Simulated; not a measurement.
# Geometry relaxation of TiB₁₇N₁₈ (charge −1) (part 3 of 4)

TiB₁₇N₁₈ (defect cell, 36 atoms in the cell, total charge −1); DFT PBE, scalar-relativistic, plane waves, PAW, spin-polarised; cutoff 420 eV, 2×2×2 k-mesh, Gaussian smearing of 0.01 eV, collinear spins. The structure derives from a Materials Project entry. It belongs to a series of runs on one base structure; here: Ti on a B site (c), charge -1, atoms relaxed at the host's cell.

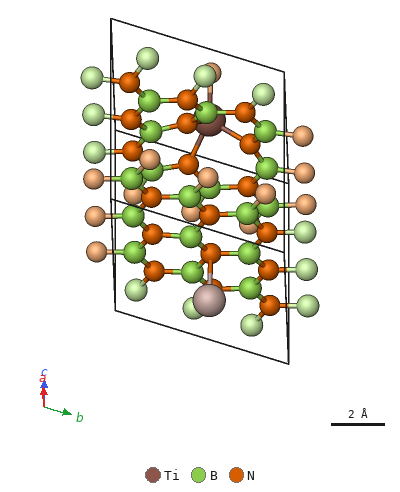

The geometry at step 3 of the log (ball-and-stick view of the cell of the calculation, seen at an oblique angle; neighbours outside the cell are drawn fainter).

### Log, continued
```
  k-point 2 ↑: bands = ["-51.3657", "-27.7966", "-27.7952", "-27.6855", "-14.5395", "-14.4229", "-13.5683", "-13.5419", "-13.4435", "-13.2552", "-12.4580", "-12.1722", "-12.0016", "-11.9812", "-11.9736", "-11.9553", "-11.8805", "-11.1568", "-11.1449", "-10.5340", "-10.4792", "-10.2334", "-6.2456", "-5.4894", "-5.4351", "-5.3687", "-5.3571", "-5.0671", "-4.5313", "-4.4610", "-3.9002", "-3.2675", "-2.9304", "-2.8488", "-2.7464", "-2.6711", "-2.6043", "-2.5859", "-2.2397", "-2.0488", "-1.9734", "-1.9441", "-1.7953", "-1.6288", "-1.4630", "-1.3563", "-1.2893", "-1.2391", "-0.9603", "-0.8556", "-0.7165", "-0.7087", "-0.6482", "-0.5612", "-0.5364", "-0.2632", "-0.1209", "0.0287", "0.3989", "0.4428", "0.4719", "0.6974", "1.0674", "1.1423", "1.2982", "1.4959", "1.5058", "1.5554", "1.7026", "2.0625", "2.1381", "2.4647", "2.5114", "2.8963", "3.0918", "3.1206", "6.0166", "6.1786", "7.0047", "7.2785", "7.5484", "7.8099", "8.1035", "8.1213", "8.2785", "8.3967", "8.4803", "8.7514", "8.8205", "9.0451", "9.2852", "9.4188", "9.8633", "10.1025", "10.3183", "10.8620", "10.9518", "11.0867", "11.2682", "11.4955", "12.1279", "12.4529", "12.7176", "12.9325", "13.0674", "13.1836", "13.2168", "13.2307", "13.3502", "13.7991", "13.9092", "14.2366", "14.4417", "14.5541"]
  k-point 7 ↓: bands = ["-50.4625", "-26.9139", "-26.8336", "-26.8233", "-14.4924", "-14.3944", "-13.5643", "-13.5129", "-13.4099", "-13.2471", "-12.4514", "-12.1542", "-11.9970", "-11.9599", "-11.9548", "-11.9279", "-11.8560", "-11.1501", "-11.1422", "-10.5199", "-10.4665", "-10.2186", "-6.1865", "-5.4069", "-5.3830", "-5.3498", "-5.3252", "-5.0565", "-4.5231", "-4.4564", "-3.8742", "-3.2567", "-2.8816", "-2.8205", "-2.7020", "-2.6440", "-2.5763", "-2.5560", "-2.0228", "-1.9946", "-1.9343", "-1.8524", "-1.7759", "-1.6219", "-1.4435", "-1.3635", "-1.2660", "-1.2107", "-1.0101", "-0.7690", "-0.6862", "-0.6317", "-0.5701", "-0.5622", "-0.5036", "-0.2452", "-0.1259", "0.0267", "0.4168", "0.4248", "0.4723", "0.7364", "1.1182", "1.1731", "1.3248", "1.6104", "1.6287", "1.6431", "1.7943", "2.1091", "2.1808", "2.4517", "2.4893", "2.9492", "3.1931", "3.2043", "6.8955", "7.2224", "7.4691", "7.7116", "7.9769", "8.0843", "8.2251", "8.2469", "8.5470", "8.8372", "9.1185", "9.1342", "9.1572", "9.2865", "9.4047", "9.5935", "9.8942", "10.3214", "10.3380", "10.3769", "10.5282", "11.3671", "11.4191", "12.1469", "12.3787", "12.3849", "12.4453", "12.8962", "13.1475", "13.3351", "13.5356", "13.6687", "13.7433", "13.8043", "13.8298", "13.8456", "13.9663", "14.0885"]
--- Relaxed structure (6 steps of the walk, 6 accepted, 0 SCFs on fresh bases) ---
  F+E_penalty+E_count = -12097.57549498 eV   max|allowed force component| = 2.146e-2 eV/Å
  atoms:
    - { symbol: Ti, position: [0.44506865567278703, 0.556230625833575, 0.9418009163563319] }
    - { symbol: B, position: [0.11002858584351424, 0.5523004225811311, 0.7695296348029582] }
    - { symbol: B, position: [0.7804439929978476, 0.5519516878151751, 0.7722689310988178] }
    - { symbol: B, position: [0.4504870005787123, 0.22190506816321182, 0.7722572468531675] }
    - { symbol: B, position: [0.1102391599818308, 0.22179555649028, 0.769986107375755] }
    - { symbol: B, position: [0.780414246365051, 0.2221211178170132, 0.7374720302149448] }
    - { symbol: B, position: [0.4502519520366533, 0.8924453194050158, 0.7700567324515111] }
    - { symbol: B, position: [0.11356680813462641, 0.8887917608691741, 0.7685146007957397] }
    - { symbol: B, position: [0.7805416613761113, 0.8922077767225729, 0.7705374969812763] }
    - { symbol: B, position: [0.5539549437563805, 0.44450276353961093, 0.21185105410119381] }
    - { symbol: B, position: [0.21851586565809794, 0.4444743090589215, 0.21170927740758977] }
    - { symbol: B, position: [0.8868122393039272, 0.44570384813129427, 0.22097670182655768] }
    - { symbol: B, position: [0.5526544802101849, 0.11154641098481352, 0.22079354417111338] }
    - { symbol: B, position: [0.21960641813450035, 0.11123744972693504, 0.22490179338588007] }
    - { symbol: B, position: [0.886779209103763, 0.11157253058679728, 0.22099247149226162] }
    - { symbol: B, position: [0.5539393404899008, 0.779863037967893, 0.2111366441965569] }
    - { symbol: B, position: [0.21964948537026727, 0.7787910232972373, 0.22436612587615162] }
    - { symbol: B, position: [0.887224764367475, 0.7788495833053493, 0.22518723173101232] }
    - { symbol: N, position: [0.44200895581806704, 0.5562118976436683, 0.21735897765079776] }
    - { symbol: N, position: [0.10825897116651546, 0.557097938299911, 0.220638956037488] }
    - { symbol: N, position: [0.7769030644852994, 0.5572081376997944, 0.22169275879052758] }
    - { symbol: N, position: [0.44122107789068393, 0.22153131298055903, 0.22131855587853583] }
    - { symbol: N, position: [0.10823806309750568, 0.2215813518923855, 0.2210435338610662] }
    - { symbol: N, position: [0.7754198456257758, 0.22295547529352344, 0.21928775343415677] }
    - { symbol: N, position: [0.4412639897475758, 0.8901383689641238, 0.22042067242532057] }
    - { symbol: N, position: [0.10885029320024428, 0.8896170108638164, 0.22927657861614575] }
    - { symbol: N, position: [0.7768740835692806, 0.8901527335323574, 0.22119801243780968] }
    - { symbol: N, position: [0.5692563246629341, 0.4331176658291913, 0.8108637582959635] }
    - { symbol: N, position: [0.20355107481223061, 0.43384827354579186, 0.8047648860914536] }
    - { symbol: N, position: [0.8913867626907931, 0.44483181185708526, 0.7385934320407777] }
    - { symbol: N, position: [0.5577093720226587, 0.11100269650234423, 0.7388539998527565] }
    - { symbol: N, position: [0.22506282650080137, 0.11144978160932212, 0.7732256610671039] }
    - { symbol: N, position: [0.8916725250743063, 0.11060222229921551, 0.7385812615360642] }
    - { symbol: N, position: [0.5686470750023451, 0.7989865830253955, 0.806128002835882] }
    - { symbol: N, position: [0.22494365536347244, 0.7775345016647925, 0.7723218796801481] }
    - { symbol: N, position: [0.8909096017878775, 0.7773549577007214, 0.7733554462491822] }
--- Löwdin populations: 36 sites ---
  site symbol       q [e]    m [muB]
     0     Ti     10.9517     1.1579
     1      B      2.6577     0.0119
     2      B      2.6562     0.0141
     3      B      2.6560     0.0136
     4      B      2.6583     0.0128
     5      B      2.6179     0.0108
     6      B      2.6571     0.0120
     7      B      2.6331     0.0036
     8      B      2.6579     0.0133
     9      B      2.7319     0.1679
    10      B      2.7290     0.1635
    11      B      2.6135     0.0323
    12      B      2.6136     0.0324
    13      B      2.6150     0.0188
    14      B      2.6135     0.0322
    15      B      2.7325     0.1687
    16      B      2.6148     0.0188
    17      B      2.6154     0.0193
    18      N      5.3334    -0.0251
    19      N      5.3511     0.0122
    20      N      5.3508     0.0121
    21      N      5.3507     0.0120
    22      N      5.3511     0.0120
    23      N      5.3581     0.0140
    24      N      5.3508     0.0123
    25      N      5.3489    -0.0052
    26      N      5.3509     0.0122
    27      N      5.4751    -0.0038
    28      N      5.4743    -0.0023
    29      N      5.3640    -0.0015
    30      N      5.3640    -0.0015
    31      N      5.3778     0.0009
    32      N      5.3639    -0.0015
    33      N      5.4743    -0.0025
    34      N      5.3779     0.0010
    35      N      5.3778     0.0009
  spilling = 0.007660 (of n_electrons = 154.000000)
```

### Trajectory as extended XYZ (Å, eV, eV/Å), 6 frames, from step=1 to step=6
```
36
Lattice="3.7683 -6.5268 0.0000 -7.5365 0.0000 0.0000 0.0000 0.0000 -8.3432" Properties=species:S:1:pos:R:3:forces:R:3 step=1 energy=-12097.21232
Ti   -2.3994   -2.9347   -7.7211    0.0305  -1.6062  -2.2738
B    -3.5878   -0.7896   -6.3909    0.7356  -0.3772  -0.2287
B    -1.0627   -5.1678   -6.4079   -0.0477   0.7036  -0.0201
B     0.1849   -3.0060   -6.4093   -0.3704  -0.2911   0.0274
B    -1.0731   -0.7868   -6.3889   -0.5401  -0.4628  -0.0971
B     1.4301   -5.1658   -6.1640    0.0721   0.0679  -0.0124
B    -4.8690   -3.0071   -6.3790    0.3073  -0.6572  -0.0905
B    -6.1013   -0.8180   -6.3643   -0.0777   0.0966  -0.0568
B    -3.6136   -5.1893   -6.3755   -0.0492   0.4444   0.0363
B    -1.4132   -3.5486   -1.7435   -0.4646   0.3179   0.6813
B    -2.6906   -1.3433   -1.8570    0.1431  -0.7598   0.6434
B    -0.1764   -5.7122   -1.9009   -0.1893  -0.1089  -0.0248
B     1.0791   -3.5375   -1.9002    0.0198   0.2571  -0.0462
B    -0.1705   -1.3625   -1.9114   -0.1310  -0.0695  -0.0342
B     2.3334   -5.7115   -1.9157    0.2567  -0.1187   0.0027
B    -3.9615   -3.5445   -1.8537    0.7266   0.2868   0.6988
B    -5.2022   -1.3607   -1.9186    0.1151  -0.0922  -0.0049
B    -2.6847   -5.7176   -1.9099   -0.0381   0.1662  -0.0316
N    -2.6950   -2.8079   -1.6996   -0.1459   0.0777  -0.8800
N    -3.9448   -0.6370   -1.9086   -0.3421   0.2906  -0.0844
N    -1.4324   -4.9969   -1.8650    0.0630  -0.3323  -0.1618
N    -0.1685   -2.8075   -1.8651    0.3355   0.1275  -0.1936
N    -1.4317   -0.6364   -1.9066    0.3122   0.2488  -0.0929
N     1.0803   -4.9879   -1.9028   -0.0360  -0.0069   0.0262
N    -5.2003   -2.8116   -1.9076   -0.4511   0.1626  -0.1020
N    -6.4549   -0.6375   -1.9409    0.0145  -0.0069   0.0265
N    -3.9441   -4.9880   -1.9032   -0.0626  -0.4256  -0.1034
N    -0.9911   -3.7621   -6.6714    0.5201  -0.6360   0.2181
N    -2.3187   -1.4384   -6.6852   -0.4734   2.7490   1.5993
N     0.1725   -5.8889   -6.1841    0.0848  -0.1810   0.0435
N     1.4264   -3.7149   -6.1816   -0.1260   0.0406   0.1197
N     0.1766   -1.5408   -6.4051    0.3079   0.1401   0.0333
N     2.6887   -5.8942   -6.1491   -0.2521  -0.2711   0.0637
N    -3.7143   -3.8070   -6.6362   -0.3881   0.4933   0.2857
N    -4.8412   -1.5448   -6.3968   -0.0004   0.0955   0.0408
N    -2.3358   -5.8932   -6.3998    0.1410  -0.3625  -0.0079
36
Lattice="3.7683 -6.5268 0.0000 -7.5365 0.0000 0.0000 0.0000 0.0000 -8.3432" Properties=species:S:1:pos:R:3:forces:R:3 step=2 energy=-12097.47379
Ti   -2.4271   -2.9496   -7.7941    0.0566  -0.7468  -0.8290
B    -3.6262   -0.7849   -6.4184    0.4874  -0.2962  -0.1126
B    -1.1003   -5.1629   -6.4169    0.0033   0.3066  -0.1379
B     0.1420   -3.0097   -6.4177   -0.1526  -0.0939  -0.1044
B    -1.1193   -0.7864   -6.4003   -0.3411  -0.3179  -0.2120
B     1.3916   -5.1633   -6.1688    0.0142  -0.0007  -0.0082
B    -4.9066   -3.0093   -6.4048    0.1616  -0.2943   0.0418
B    -6.1423   -0.8159   -6.3853   -0.0082   0.0138   0.0148
B    -3.6519   -5.1761   -6.3863   -0.0619   0.1689  -0.0612
B    -1.3747   -3.5501   -1.6938   -0.3205   0.2043  -0.0662
B    -2.6506   -1.3457   -1.7919    0.0832  -0.6016  -0.0413
B    -0.1404   -5.7150   -1.8808   -0.0773  -0.0694   0.0491
B     1.1167   -3.5374   -1.8869    0.0378   0.1205   0.0638
B    -0.1319   -1.3652   -1.9141   -0.1024  -0.0305   0.1040
B     2.3742   -5.7152   -1.8848    0.1473  -0.0619  -0.0050
B    -3.9235   -3.5485   -1.7828    0.5681   0.2427   0.0470
B    -5.1637   -1.3634   -1.9085    0.0796  -0.0736   0.0571
B    -2.6462   -5.7193   -1.9076   -0.0473   0.1068   0.0769
N    -2.6545   -2.8122   -1.7441   -0.1347   0.1473  -0.1381
N    -3.9089   -0.6378   -1.8801   -0.1924   0.1763   0.0324
N    -1.3944   -4.9998   -1.8553    0.0359  -0.2317  -0.0322
N    -0.1294   -2.8086   -1.8639    0.2016   0.0757  -0.0363
N    -1.3898   -0.6375   -1.8830    0.1870   0.1467   0.0285
N     1.1184   -4.9903   -1.8705   -0.0297   0.0047  -0.0107
N    -5.1651   -2.8127   -1.8824   -0.2815   0.1113   0.0091
N    -6.4161   -0.6398   -1.9431    0.0108  -0.0064  -0.1116
N    -3.9055   -4.9943   -1.8773   -0.0325  -0.2992   0.0122
N    -1.0185   -3.7727   -6.7120    0.1696  -0.2236   0.1389
N    -2.3654   -1.4128   -6.7168   -0.2738   1.2977   0.7955
N     0.1339   -5.8883   -6.1894    0.0092   0.0030   0.1019
N     1.3871   -3.7127   -6.1823   -0.0470   0.0180   0.0877
N     0.1356   -1.5405   -6.4193    0.1476   0.0649   0.0513
N     2.6491   -5.8923   -6.1580   -0.0466  -0.0380   0.1071
N    -3.7486   -3.7937   -6.6630   -0.1769   0.2447   0.0973
N    -4.8803   -1.5433   -6.4191   -0.1053   0.0884  -0.0459
N    -2.3744   -5.8912   -6.4171    0.0309  -0.1564   0.0361
36
Lattice="3.7683 -6.5268 0.0000 -7.5365 0.0000 0.0000 0.0000 0.0000 -8.3432" Properties=species:S:1:pos:R:3:forces:R:3 step=3 energy=-12097.55480
Ti   -2.4669   -2.9517   -7.8474    0.0410  -0.0972   0.1105
B    -3.6736   -0.7669   -6.4244    0.0657  -0.1040  -0.0648
B    -1.1485   -5.1444   -6.4380    0.0080  -0.0605   0.0593
B     0.0907   -2.9960   -6.4386    0.0348   0.0663   0.0506
B    -1.1784   -0.7688   -6.4213   -0.0612  -0.1303  -0.0140
B     1.3404   -5.1450   -6.1584   -0.0174  -0.0421  -0.0255
B    -4.9545   -2.9947   -6.4064   -0.0098   0.0271  -0.0443
B    -6.1953   -0.7981   -6.3936    0.0466  -0.0397  -0.0433
B    -3.7053   -5.1514   -6.4026   -0.0243  -0.0329   0.0211
B    -1.3323   -3.5626   -1.7087   -0.0232  -0.0076  -0.2127
B    -2.5986   -1.3721   -1.8015    0.0037  -0.0112   0.0159
B    -0.0918   -5.7345   -1.8536    0.0552  -0.0086  -0.0440
B     1.1680   -3.5523   -1.8556    0.0443  -0.0444  -0.0546
B    -0.0802   -1.3822   -1.8896   -0.0240   0.0361  -0.0537
B     2.4284   -5.7349   -1.8593   -0.0110   0.0168  -0.0121
B    -3.8645   -3.5626   -1.7763    0.0353  -0.0072   0.0300
B    -5.1137   -1.3813   -1.8858    0.0194  -0.0184  -0.0343
B    -2.5961   -5.7387   -1.8870   -0.0480   0.0020  -0.0283
N    -2.6056   -2.8274   -1.7946    0.1159  -0.0136  -0.0111
N    -3.8616   -0.6549   -1.8601    0.0351   0.0440   0.0116
N    -1.3457   -5.0210   -1.8478    0.0647   0.0916   0.0791
N    -0.0768   -2.8233   -1.8557   -0.0621  -0.1086   0.1200
N    -1.3343   -0.6550   -1.8651   -0.0459   0.0133   0.0274
N     1.1693   -5.0082   -1.8460   -0.0173   0.0102   0.0445
N    -5.1171   -2.8274   -1.8582   -0.0404  -0.0323   0.0302
N    -6.3651   -0.6580   -1.9324    0.0009  -0.0033   0.0408
N    -3.8526   -5.0172   -1.8558   -0.0320  -0.0055   0.0123
N    -1.0606   -3.7643   -6.7425   -0.0231   0.0540  -0.0905
N    -2.4254   -1.3753   -6.7289   -0.0137   0.0836   0.0497
N     0.0823   -5.8704   -6.1794   -0.0583   0.1003   0.0595
N     1.3355   -3.6940   -6.1729   -0.0178   0.0114   0.0337
N     0.0825   -1.5235   -6.4328   -0.0066   0.0032  -0.0415
N     2.5978   -5.8746   -6.1545    0.0759   0.0768   0.0177
N    -3.7987   -3.7672   -6.6815    0.0353   0.0489  -0.0519
N    -4.9326   -1.5248   -6.4338   -0.1149   0.0444   0.0387
N    -2.4259   -5.8737   -6.4307   -0.0308   0.0373  -0.0276
36
Lattice="3.7683 -6.5268 0.0000 -7.5365 0.0000 0.0000 0.0000 0.0000 -8.3432" Properties=species:S:1:pos:R:3:forces:R:3 step=4 energy=-12097.56640
Ti   -2.4802   -2.9469   -7.8539    0.0137   0.0326   0.1142
B    -3.6990   -0.7528   -6.4312   -0.0129  -0.0123   0.0341
B    -1.1731   -5.1290   -6.4313    0.0014  -0.1077  -0.0321
B     0.0669   -2.9800   -6.4356    0.0740   0.0607  -0.0291
B    -1.2060   -0.7564   -6.4262    0.0050   0.0170  -0.0148
B     1.3151   -5.1301   -6.1555   -0.0076  -0.0282   0.0079
B    -4.9809   -2.9787   -6.4189    0.0032   0.0414   0.0461
B    -6.2215   -0.7823   -6.4088    0.0309  -0.0133   0.0339
B    -3.7313   -5.1347   -6.4097   -0.0309  -0.0371  -0.0011
B    -1.3098   -3.5769   -1.7282    0.0059  -0.0196  -0.1092
B    -2.5735   -1.3875   -1.7972   -0.0211   0.0495   0.0334
B    -0.0658   -5.7490   -1.8498    0.0268  -0.0219   0.0127
B     1.1932   -3.5685   -1.8490    0.0334  -0.0133   0.0173
B    -0.0568   -1.3971   -1.8865   -0.0041   0.0376   0.0214
B     2.4527   -5.7493   -1.8498    0.0036  -0.0017  -0.0075
B    -3.8378   -3.5772   -1.7678   -0.0428  -0.0216   0.0154
B    -5.0886   -1.3967   -1.8809    0.0063   0.0012   0.0085
B    -2.5723   -5.7534   -1.8843   -0.0321  -0.0168   0.0157
N    -2.5795   -2.8417   -1.8069    0.1311  -0.0746   0.0165
N    -3.8363   -0.6687   -1.8529   -0.0101  -0.0011  -0.0247
N    -1.3202   -5.0353   -1.8450    0.0154   0.0908   0.0148
N    -0.0524   -2.8398   -1.8471   -0.0739  -0.0568   0.0225
N    -1.3104   -0.6689   -1.8571    0.0094  -0.0124  -0.0150
N     1.1942   -5.0231   -1.8341   -0.0149   0.0093  -0.0071
N    -5.0930   -2.8429   -1.8461    0.0018   0.0041  -0.0139
N    -6.3410   -0.6732   -1.9249    0.0029  -0.0047  -0.0085
N    -3.8285   -5.0326   -1.8478    0.0133   0.0101  -0.0096
N    -1.0798   -3.7516   -6.7463   -0.0611   0.0523  -0.0094
N    -2.4523   -1.3581   -6.7331   -0.0065  -0.0899  -0.0620
N     0.0559   -5.8555   -6.1691   -0.0188   0.0352   0.0219
N     1.3112   -3.6774   -6.1683    0.0047  -0.0241   0.0048
N     0.0569   -1.5083   -6.4454   -0.0342  -0.0033  -0.0070
N     2.5738   -5.8592   -6.1566    0.0328   0.0350  -0.0006
N    -3.8238   -3.7501   -6.6936    0.0023   0.0063  -0.0541
N    -4.9608   -1.5084   -6.4423   -0.0399   0.0213  -0.0331
N    -2.4520   -5.8574   -6.4397   -0.0069   0.0562  -0.0027
```

Run time: the PBE relaxation behind this (36 atoms in its input) took 2 min of wall time on 4 threads of Arm Neoverse V2, with a peak memory of 1.7 GiB. Launch command: `dft run input.yaml --threads 4 --pin off --max-ram 10240MiB --backend cpu --events-out ev --progress --plain --runs-dir out`. The machine was shared, so the time is rough. The program was a development build.
